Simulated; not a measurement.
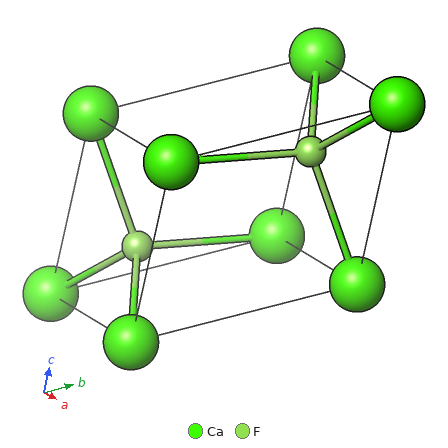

System: CaF₂, space group Fm-3m (No. 225). The picture shows the cell.

The given structure:
```yaml
crystal:
  lattice:
    - [0.00000, 2.66309, 2.66309]
    - [2.66309, 0.00000, 2.66309]
    - [2.66309, 2.66309, 0.00000]
  atoms:
    - { symbol: Ca, position: [0.00000, 0.00000, 0.00000] }
    - { symbol: F, position: [0.25000, 0.25000, 0.25000] }
    - { symbol: F, position: [0.75000, 0.75000, 0.75000] }
```

Calculation: mode Grüneisen parameters, minus d ln(frequency) over d ln(volume), from cells at 0.98 and 1.02 times the rest volume with shape and atoms relaxed, modes matched by rank; plane waves with PAW datasets, Γ-centred k mesh. Level: LDA, no spin polarisation.

wave cutoff 420 eV; k mesh 8×8×8; occupations fixed; phonon method linear response; q mesh 1×1×1.

What does the calculation give for the mode Grüneisen parameters against frequency?

They run from 1.64 to 2.58; none is negative, so every mode shown stiffens under compression.

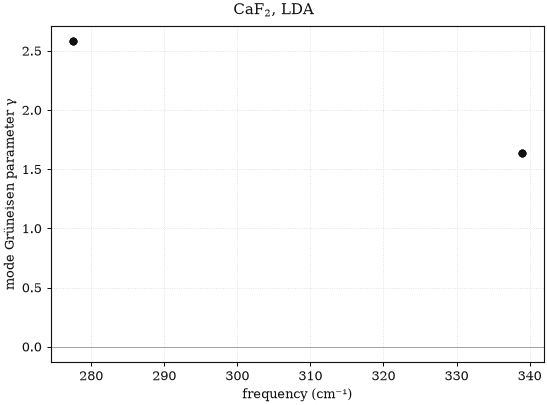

Time and hardware: 6 timed runs behind this took 0.94 to 32 s of wall time each (median 14 s), on one thread of Arm Neoverse N1 or Intel Xeon Platinum 8375C (Ice Lake). The hosts were shared with other jobs. The program was a development build.
